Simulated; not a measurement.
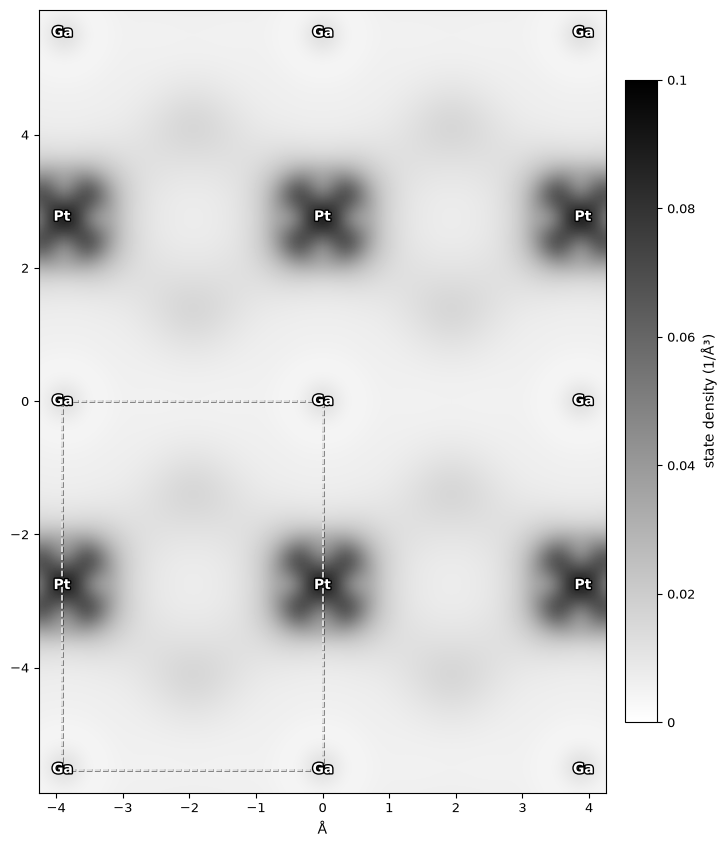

*GaPt3. Density of the Kohn–Sham states from −7.3 to −3.6 eV about the Fermi level (the middle third of the occupied valence band), scaled to one electron a cell: a map on the (101) plane of the conventional cell.*

Space group Pm-3m; the calculation finds a residual pressure of about 6 GPa at this fixed cell. Spin-orbit coupling, left out here, splits and shifts the levels of such heavy elements, by tenths of an eV up to several eV. The cell comes from a database of computed structures, not from a measurement.

The calculation used DFT PBE, scalar-relativistic, plane waves, PAW.

The plotted fields are those of the smooth pseudo-waves, so they aren't physical inside the PAW spheres.

```cif
data_structure
_symmetry_space_group_name_H-M 'P 1'
_symmetry_Int_Tables_number 1
_cell_length_a 3.9099
_cell_length_b 3.9099
_cell_length_c 3.9099
_cell_angle_alpha 90.000
_cell_angle_beta 90.000
_cell_angle_gamma 90.000
_cell_volume 59.77
loop_
_atom_site_label
_atom_site_type_symbol
_atom_site_fract_x
_atom_site_fract_y
_atom_site_fract_z
_atom_site_occupancy
Ga1 Ga 0.00000 0.00000 0.00000 1
Pt1 Pt 0.00000 0.50000 0.50000 1
Pt2 Pt 0.50000 0.50000 0.00000 1
Pt3 Pt 0.50000 0.00000 0.50000 1
```

What is the character of these states?

Projected on a minimal set of atomic orbitals (Löwdin), they are Pt 5d (80 %) and Ga 4p (10 %). In space (atomic cells sized by Bader volumes) the density divides as Pt about 95 % and Ga little.

Of two timed runs behind this (inputs of 4 atoms), the shorter needed 9.9 s of wall time and the longer 35 s, on one thread of Arm Neoverse V1. Launch command: `dft run input.yaml --threads 1 --pin off --max-ram 2560MiB --backend cpu --events-out ev --progress --plain --runs-dir out`. The hosts were shared, and the program was a development build.
